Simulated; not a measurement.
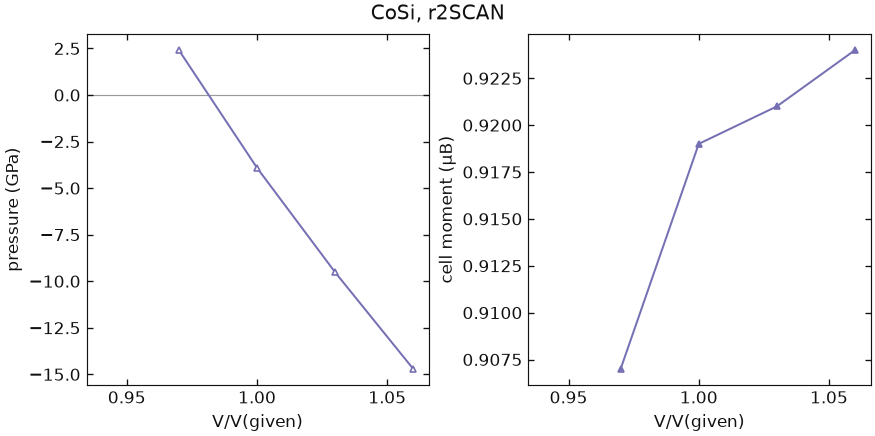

The picture above shows the pressure and cell moment against V/V(given) for CoSi, space group Pm-3m (No. 221).

Cell as given: a = 2.781 Å, b = 2.781 Å, c = 2.781 Å, α = 90.00°, β = 90.00°, γ = 90.00°; 2 atoms.

Computed with an electronic-structure code: periodic Kohn-Sham DFT of a crystal at fixed atoms, scaled to the stated factor times the given cell; pressure positive in compression. Level: r2SCAN, collinear spin. The state reached is ferromagnetic.

method frozen-core PAW; relativity scalar; k mesh 12×12×12; occupations Fermi–Dirac; smearing width 0.03 eV; wave cutoff 500 eV; PAW set soft_2.

V(given) is 10.76 Å³/atom.

The point at V/V(given) 0.941 is left out of the plot. What does the calculation give there?

```
V/V(given)  pressure (GPa)  cell moment (μB)
     0.941             9.4             0.853
```

Keep in mind: PAW files made with PBE; the moment on Co can depend on the start.

Time and hardware: 5 timed runs behind this (inputs of 2 atoms) needed 17 to 46 s of wall time each (median 18 s), on one thread (processor not recorded). The program was a development build.
